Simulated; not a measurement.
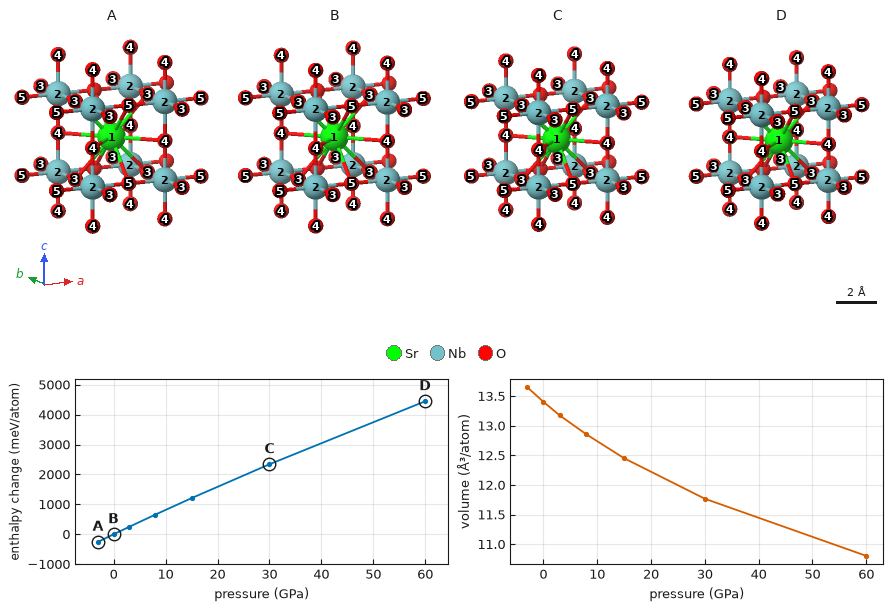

Members of a series of calculations on crystalline SrNbO3 (set up in Pm-3m), marked on the first curve. The picture is a ball-and-stick view of the cell of the calculation, seen from a free direction.

Theory: DFT PBE, scalar-relativistic, plane waves, PAW. Settings: plane-wave cutoff 420 eV; k-point mesh 10 × 10 × 10; occupations gaussian; smearing width 0.1 eV. Spin polarisation is switched on in some of the runs only.

**How does the crystal respond to pressure?**

The structure is relaxed at several pressures. A (pressure −3.0 GPa): enthalpy change −253 meV/atom, volume 13.65 Å³ per atom. B (pressure 0.0 GPa): enthalpy change 0.0 meV/atom, volume 13.40 Å³ per atom. C (pressure 30.0 GPa): enthalpy change 2340 meV/atom, volume 11.77 Å³ per atom. D (pressure 60.0 GPa): enthalpy change 4446 meV/atom, volume 10.80 Å³ per atom. The rest compares A with D. Cell: a = b = c 4.087 → 3.780 Å (−7.5 %). Volume −20.9 %. Near-neighbour distances before and after: O–Sr 2.890 → 2.673 Å, Nb–O 2.043 → 1.890 Å.

Limits of the set-up: an odd number of electrons was run without spin polarisation, which fails if the electron would localise.

Timing: 7 of the runs behind this (inputs of 5 atoms) took 19 to 27 s of wall time each (median 22 s), on one thread of Arm Neoverse V1 or Arm Neoverse V2. For example: PBE cell relaxation, 20 s. Launch command: `dft run input.yaml --threads 1 --pin off --max-ram 2560MiB --backend cpu --events-out ev --progress --plain --runs-dir out`. The hosts were shared, and the program was a development build.
